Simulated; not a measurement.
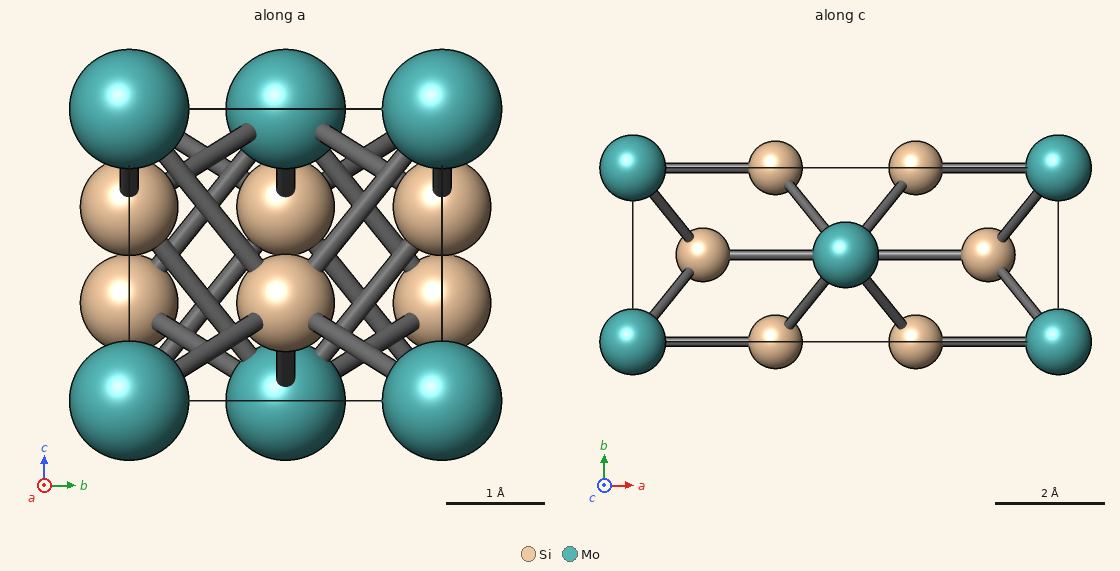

View along the a axis and along the c axis, drawn as a ball-and-stick model. Lines trace the edges of the conventional unit cell.

Si2Mo, space group C2/m (No. 12), a = 8.45 Å, b = 3.22 Å, c = 3.22 Å, α = 90.00°, β = 111.24°, γ = 90.00°.

Setup: DFT PBE, scalar-relativistic, plane waves, PAW; a 420 eV plane-wave basis, k-points about 0.20 Å⁻¹ apart, Gaussian smearing of 0.05 eV, no spin polarisation.

### What is the band gap, if any?

No gap: in this calculation bands cross the Fermi level.

### Would the cell expand or shrink if it could?

The computed pressure is 0.1 GPa, close to zero. The stress isn't hydrostatic: its largest component is 3.9 GPa in size.

Its origin is a structure as deposited in the Crystallography Open Database. The cell was then strained or its atoms displaced on purpose. The program was used for an electronic-structure calculation on it.

The PBE single point behind this (3 atoms in its input) took 5.1 s of wall time on 4 threads of Arm Neoverse V2, with a peak memory of 0.66 GiB. The host was shared with other jobs. The program was a development build.
